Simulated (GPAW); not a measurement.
## Electronic structure of I in real space

Input

```
from ase.dft.bandgap import bandgap
from ase.io import read, write
from ase.units import Bohr, GPa
from gpaw import GPAW, PW
from gpaw.elf import elf_from_dft_calculation

atoms = read('I.xyz')

calc = GPAW(mode=PW(600),
            xc='PBE',
            kpts={'size': (7, 7, 11), 'gamma': True},
            occupations={'name': 'methfessel-paxton', 'order': 0, 'width': 0.01},
            nbands=10,
            convergence={'density': 1e-05, 'energy': 1e-05},
            maxiter=150,
            txt='gpaw.txt')
atoms.calc = calc
energy = atoms.get_potential_energy()
forces = atoms.get_forces()
stress = atoms.get_stress()
calc.write('gs.gpw')
write('result.traj', atoms)
print(f'Energy: {energy:.6f} eV')
print('Forces (eV/A):')
print(forces.round(4))
print('Stress (GPa):', (stress / GPa).round(3))
print('Fermi level:', round(calc.get_fermi_level(), 4), 'eV')
print(f'Gap: {bandgap(calc)[0]:.4f} eV, direct: {bandgap(calc, direct=True)[0]:.4f} eV')

# fields on the real-space grid
write('density.cube', atoms, data=calc.get_pseudo_density() * Bohr**3)
write('potential.cube', atoms, data=calc.get_electrostatic_potential())
write('elf.cube', atoms, data=elf_from_dft_calculation(calc).data)
```

Run with:

```sh
OMP_NUM_THREADS=1 python run.py
```

Below, planes, directions and counts refer to the conventional cell (a = 5.08 Å, b = 7.41 Å, c = 2.88 Å, α = 90.00°, β = 124.24°, γ = 90.00°).

Space group C2/m; a structure from a database of computed crystals, not necessarily the ambient phase.

The calculation used GPAW 26.7.0, Kohn-Sham DFT of a periodic cell, PBE, GPAW PAW data sets (gpaw-data 1.2.1).

In a PAW calculation such maps are meaningful between the atoms, not at the nuclei.

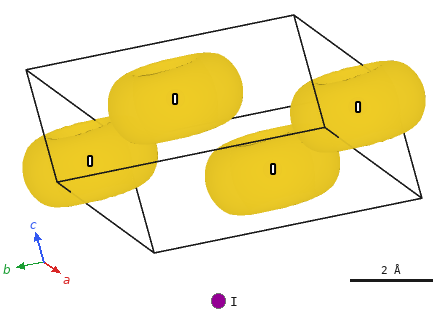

Figure 1. Isosurface of the electron localisation function at 0.65 (yellow), seen at an oblique angle. Only the valence region is drawn (cores and ρ < 0.01 e/Å³ removed).

### Describe the localisation domains.

The surface consists of two regions wrapped around I (the valence shell of each), counted in one cell of 2 atoms. Regions shared between cells count once. Along the contacts the grid gives the following. I–I (2.88 Å): the ELF is about 0.45 at the midpoint.

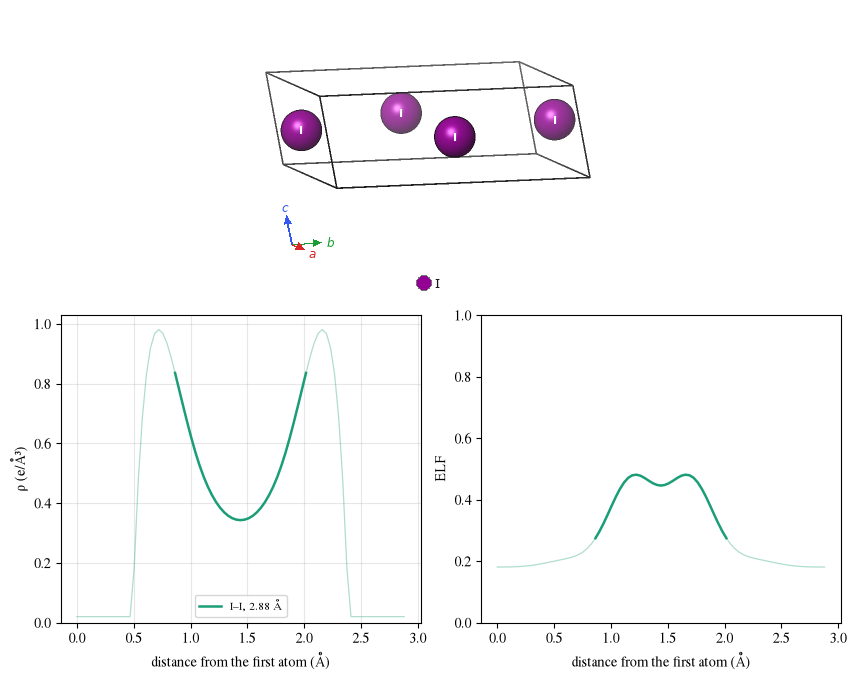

Figure 2. Valence pseudo-density and electron localisation function along straight lines between neighbouring atoms. Thin, pale parts lie inside the atomic spheres. The structure is drawn too.

### What can be read from the curves?

I–I (2.88 Å): ρ at the midpoint is about 0.34 e/Å³; the ELF is about 0.45 at the midpoint.

The PBE single point behind this took 35 s (wall time) on one thread of Intel Xeon Platinum 8488C (Sapphire Rapids). The host was shared, so the time is rough.
